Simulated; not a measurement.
# Calculations on Ti2C

Part 1: Relaxation

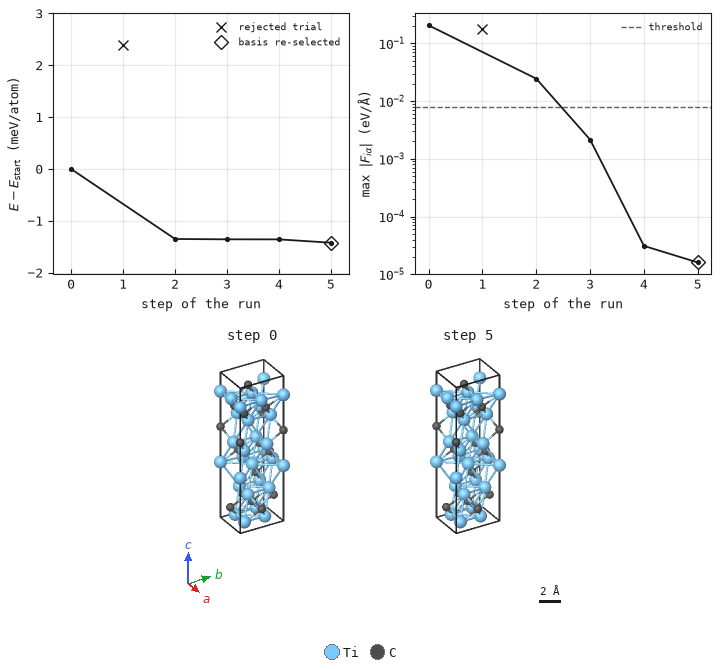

First and last geometry of a relaxation of a crystal of Ti$_{2}$C (set up in R-3m), with the history of the run. The picture is a ball-and-stick view of the conventional cell (3 times the calculation's cell), seen slightly off an axis. Lengths and directions refer to the drawn axes.

Case: biaxial strain in the a-b plane of +3.0 %; c and atoms relaxed.

The calculation used DFT PBE, scalar-relativistic, plane waves, PAW.

Input
```yaml
crystal:
  lattice:
    - [0.0, 4.4472826038, 4.4472826038]
    - [4.4472826038, 0.0, 4.4472826038]
    - [4.3091146006, 4.3091146006, 0.1381680032]
  atoms:
    - { symbol: Ti, position: [0.8531302509, 0.382380551, 0.3821086471] }
    - { symbol: Ti, position: [0.382380551, 0.382380551, 0.3821086471] }
    - { symbol: Ti, position: [0.3811006679, 0.3811006679, 0.8566979964] }
    - { symbol: Ti, position: [0.867619449, 0.3968697491, 0.8678913529] }
    - { symbol: Ti, position: [0.867619449, 0.867619449, 0.8678913529] }
    - { symbol: Ti, position: [0.3968697491, 0.867619449, 0.8678913529] }
    - { symbol: Ti, position: [0.8688993321, 0.8688993321, 0.3933020036] }
    - { symbol: Ti, position: [0.382380551, 0.8531302509, 0.3821086471] }
    - { symbol: C, position: [0.625, 0.625, 0.625] }
    - { symbol: C, position: [0.125, 0.625, 0.625] }
    - { symbol: C, position: [0.625, 0.625, 0.125] }
    - { symbol: C, position: [0.625, 0.125, 0.625] }
basis:
  ecutwfc: 420
kpoints:
  mp_grid: { grid: [8, 8, 8] }
hamiltonian:
  xc: pbe
scf:
  occupations: { method: gaussian, width: 0.1 }
output:
  forces: true
  stress: true
  eigenvalues: true
  write_density: true
  write_potential: true
  elf: true
  volumetric_format: npy
relax:
  adjacent_minimum: "off"
  f_tol: 0.008
  max_steps: 40
  cell: { stress_tol: 0.015, fix: [a, b, gamma] }
```

Command:
```bash
dft run input.yaml --threads 2 --pin off --max-ram 5120MiB --backend cpu --events-out ev --progress --plain --runs-dir out
```

> Read the history and describe the run.

It converged. Over 3 accepted moves (5 points after the start) the energy falls by 1.4 meV per atom. Largest force component: 0.21 eV/Å at the start, under 0.0001 eV/Å at the end. The pressure goes from −5.86 to −5.75 GPa. The line search rejected the trial step at point 1 of the run, counted from 0. At 1 point the geometry stayed and the basis and grid were re-selected for the new cell (energy shift of 0.1 meV per atom at most each time). The largest moves relative to the cell, 0.017 Å, are those of Ti1, Ti2, Ti4, Ti5, Ti6 and Ti8. Ti1 goes roughly along [3 −3 −1]. C stays in place. The drawn cell changes as follows: a = b unchanged at 6.289 Å, c 14.688 → 14.768 Å (+0.5 %); the volume changes by +0.5 %. Some distances before and after: Ti1–Ti2 2.961 → 2.932 Å, Ti1–Ti3 3.211 → 3.233 Å, Ti1–Ti4 3.058 → 3.071 Å, Ti1–Ti4 (another image) 3.043 → 3.053 Å. The space group stays R-3m (No. 166).

Part 2: Relaxation

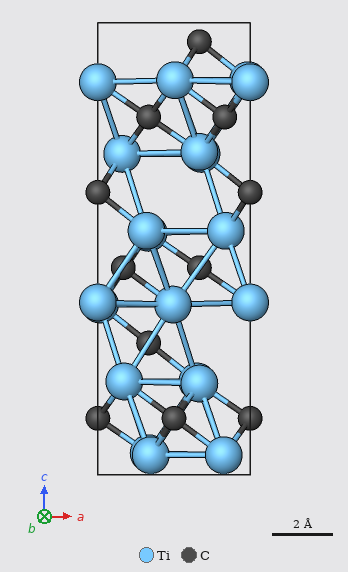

Solid Ti₂C (set up in R-3m), before the relaxation. The picture is a ball-and-stick view of the conventional cell (3 times the calculation's cell), seen along the b axis. Lengths and directions refer to the drawn axes.

Case: biaxial strain in the a-b plane of -3.0 %; c and atoms relaxed.

Theory: DFT PBE, scalar-relativistic, plane waves, PAW.

Input
```yaml
crystal:
  lattice:
    - [0.0, 4.1882175977, 4.1882175977]
    - [4.1882175977, 0.0, 4.1882175977]
    - [4.326385601, 4.326385601, -0.1381680032]
  atoms:
    - { symbol: Ti, position: [0.85927062, 0.3801651514, 0.3803990772] }
    - { symbol: Ti, position: [0.3801651514, 0.3801651514, 0.3803990772] }
    - { symbol: Ti, position: [0.3813058986, 0.3813058986, 0.8560823041] }
    - { symbol: Ti, position: [0.8698348486, 0.39072938, 0.8696009228] }
    - { symbol: Ti, position: [0.8698348486, 0.8698348486, 0.8696009228] }
    - { symbol: Ti, position: [0.39072938, 0.8698348486, 0.8696009228] }
    - { symbol: Ti, position: [0.8686941014, 0.8686941014, 0.3939176959] }
    - { symbol: Ti, position: [0.3801651514, 0.85927062, 0.3803990772] }
    - { symbol: C, position: [0.625, 0.625, 0.625] }
    - { symbol: C, position: [0.125, 0.625, 0.625] }
    - { symbol: C, position: [0.625, 0.625, 0.125] }
    - { symbol: C, position: [0.625, 0.125, 0.625] }
basis:
  ecutwfc: 420
kpoints:
  mp_grid: { grid: [8, 8, 8] }
hamiltonian:
  xc: pbe
scf:
  occupations: { method: gaussian, width: 0.1 }
output:
  forces: true
  stress: true
  eigenvalues: true
relax:
  adjacent_minimum: "off"
  f_tol: 0.008
  max_steps: 40
  cell: { stress_tol: 0.015, fix: [a, b, gamma] }
```

Run as
```bash
dft run input.yaml --threads 2 --pin off --max-ram 5120MiB --backend cpu --events-out ev --progress --plain --runs-dir out
```

Where does the relaxation end?

The energy falls by 13.7 meV per cell of the calculation in 3 accepted moves (5 points after the start). Largest force component: 0.21 eV/Å at the start, under 0.0001 eV/Å at the end. The pressure goes from 7.58 to 7.53 GPa. The line search rejected the trial step at point 1 of the run, counted from 0. The SCF was repeated once at an unchanged geometry on a basis and grid sized afresh for the cell, which shifted the energy by 0.6 meV per cell of the calculation at most. The largest moves relative to the cell, 0.014 Å, are those of Ti1, Ti2, Ti4, Ti5, Ti6 and Ti8. Ti5 goes roughly along [1 2 0]. C stays in place. Cell: a = b unchanged at 5.923 Å, c 15.226 → 15.159 Å (−0.4 %). Volume −0.4 %. Some distances before and after: Ti1–Ti2 3.085 → 3.062 Å, Ti1–Ti2 (another image) 2.838 → 2.861 Å, Ti1–Ti3 3.202 → 3.182 Å, Ti1–Ti4 3.056 → 3.046 Å. The space group stays R-3m (No. 166). Cost: 3 min on 2 threads of Intel(R) Xeon(R) Processor @ 2.70GHz (shared host), peak memory 0.87 GiB.

Part 3: Series

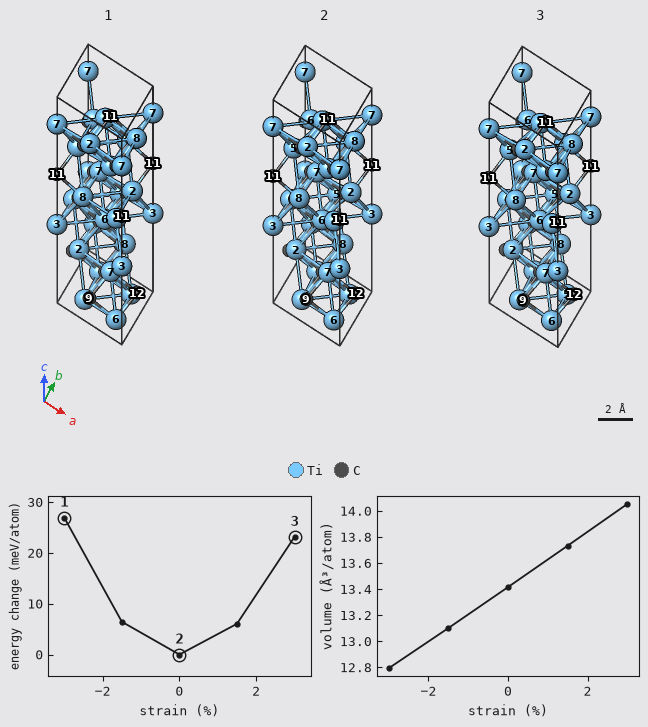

Members of a series of calculations on solid Ti2C (set up in Fd-3m), marked on the first curve. The picture is a ball-and-stick view of the conventional cell (3 times the calculation's cell), seen from a free direction. Lengths and directions refer to the drawn axes.

All numbers below come from DFT PBE, scalar-relativistic, plane waves, PAW. (plane-wave cutoff 420 eV; k-point mesh 8 × 8 × 8; occupations gaussian; smearing width 0.1 eV; no spin polarisation)

> Describe the series.

Biaxial strain in the a–b plane, c and atoms relaxed. 1 (strain −3.0 %): energy change 26.9 meV/atom, volume 12.79 Å³ per atom. 2 (strain 0.0 %): energy change 0.0 meV/atom, volume 13.42 Å³ per atom. 3 (strain 3.0 %): energy change 23.1 meV/atom, volume 14.05 Å³ per atom. The rest compares 1 with 3. The drawn cell changes as follows: a = b 5.923 → 6.289 Å (+6.2 %), c 15.159 → 14.768 Å (−2.6 %); the volume changes by +9.8 %. Near-neighbour distances before and after: Ti–Ti 3.055 → 3.053 to 3.357 Å, Ti–Ti 2.963 → 3.147 Å, C–Ti 2.070 → 2.146 Å.
